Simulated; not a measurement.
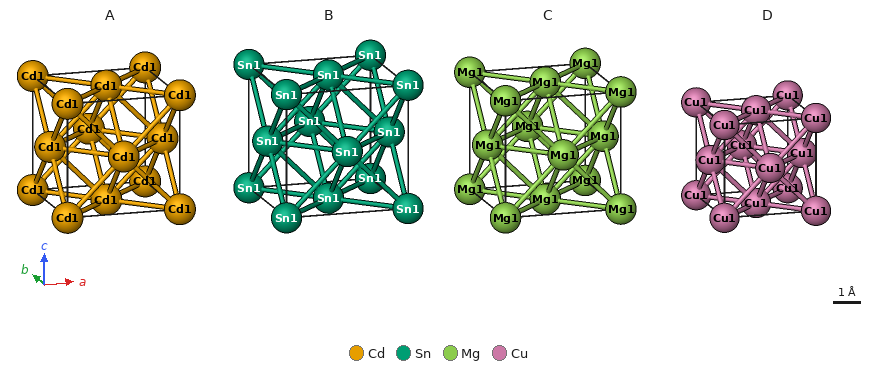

One structure type (space group Fm-3m for the parent) with different elements on its sites, each relaxed in cell and atoms to zero pressure (within 0.1 GPa). Style: ball-and-stick. Shown: the conventional cell (4 times the calculation's cell), slightly off an axis. Lengths and directions refer to the drawn axes.

Method: DFT PBEsol, scalar-relativistic, plane waves, PAW. Settings: plane-wave cutoff 420 eV; occupations gaussian; smearing width 0.1 eV; no spin polarisation. The k-mesh is chosen for each cell (16×16×16, 20×20×20).

### Give the formulas, and rank the crystals by volume per atom, smallest first.

D = Cu (11.3 Å³), A = Cd (21.0 Å³), C = Mg (22.7 Å³), B = Sn (26.5 Å³).

Timing: 4 of the runs behind this (PBEsol cell relaxation) took 6.1 to 15 s of wall time each, on one thread of Intel Xeon Platinum 8259CL (Skylake/Cascade Lake). The hosts were shared, and the program was a development build.
